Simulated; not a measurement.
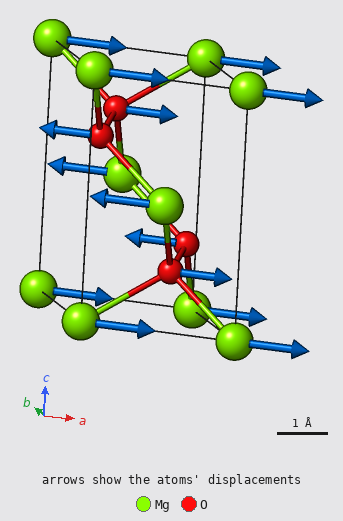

The lowest mode of a crystal of MgO₂, space group R-3m (No. 166), at the zone centre of a doubled cell. Displacements are drawn as blue arrows; their common scale and sign are arbitrary. A ball-and-stick model of the cell of the calculation, seen slightly off an axis.

All numbers below come from DFT r2SCAN, scalar-relativistic, plane waves, PAW.

The input:
```yaml
crystal:
  lattice:
    - [3.1569601675, 0.0, 0.0]
    - [-1.5784800838, -0.9113359013, -3.4619470668]
    - [0.0, 5.4680154076, 0.0]
  atoms:
    - { symbol: Mg, position: [0.5, 0.0, 0.5] }
    - { symbol: Mg, position: [0.0, 0.0, 0.0] }
    - { symbol: O, position: [0.3563192911, 0.7126385822, 0.7854397637] }
    - { symbol: O, position: [0.8563192911, 0.7126385822, 0.2854397637] }
    - { symbol: O, position: [0.1436807089, 0.2873614178, 0.7145602363] }
    - { symbol: O, position: [0.6436807089, 0.2873614178, 0.2145602363] }
basis:
  ecutwfc: 500
kpoints:
  mp_grid: { grid: [8, 8, 4] }
hamiltonian:
  xc: r2scan
scf:
  occupations: { method: gaussian, width: 0.05 }
output:
  eigenvalues: true
phonons:
  method: fd
  supercell: [1, 1, 1]
  amplitude: 0.02
  eigenvectors: true
  dielectric: false
```

Command:
```bash
dft run input.yaml --threads 2 --pin off --max-ram 5120MiB --backend cpu --events-out ev --progress --plain --runs-dir out
```

Frequencies are those without the non-analytic (LO–TO) term.

### Is this crystal at a minimum with respect to the drawn distortion?

Yes: this softest mode has a real frequency, and so have all others here. That speaks for this wave vector alone: the rest of the zone isn't judged here. This is a non-degenerate mode at 21.1 meV, the lowest level (the three translations aside). All motion is along a of the drawn cell; atoms of one kind move against one another, with no net shift of any sublattice; it mainly bends the Mg–O, O–O bonds; the kinetic energy is shared as Mg 51 %, O 49 %. It changes sign from one half of the doubled cell to the other: it belongs to the zone boundary, q = (0, 0, 1/2) in the reciprocal vectors of the undoubled cell.

The r2SCAN phonon run behind this took 3.6 min of wall time on 2 threads of Arm Neoverse V2, with a peak memory of 1.8 GiB. The host was shared with other jobs. The program was a development build.
